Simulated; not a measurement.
System: ZrO$_{2}$, space group P-1 (No. 2), close to C2/m, 9 atoms in the cell; a = 5.42 Å, b = 5.43 Å, c = 5.74 Å, α = 107.33°, β = 107.32°, γ = 110.93°. A Hubbard U on Zr d is varied. Method: PBE, built-in PAW, no spin polarisation, no spin-orbit coupling, 6×6×6 k mesh, 420 eV cutoff, Fermi-Dirac smearing of 0.05 eV.

Q: How will the gap change from U = 0 to 8 eV?

A: The gap goes from 4.07 eV at U = 0 eV to 5.16 eV at U = 8 eV. For each eV of U it grows by 0.16 eV at first and by 0.00 eV at the end.

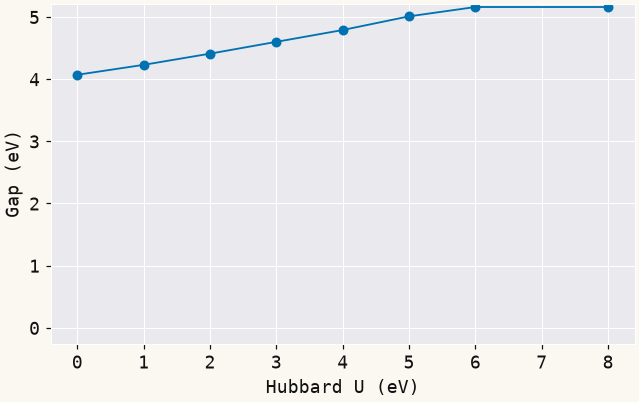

Band gap on the k mesh against U.

| U (eV) | gap (eV) |
| --- | --- |
| 0 | 4.07 |
| 1 | 4.23 |
| 2 | 4.41 |
| 3 | 4.60 |
| 4 | 4.79 |
| 5 | 5.01 |
| 6 | 5.16 |
| 8 | 5.16 |

The usual form of ZrO2 is monoclinic. LDA, GGA and most meta-GGA functionals understate gaps. The size of a U depends on the program's projectors, so values don't carry over to other programs.

Wall-clock times with 9 atoms in the input: PBE band structure, 16 s; PBE+U band structure (7 runs), 17 to 19 s each. They ran on 4 threads of Arm Neoverse V2. Each time covers all that its run computed. The hosts were shared with other jobs. The program was a development build.
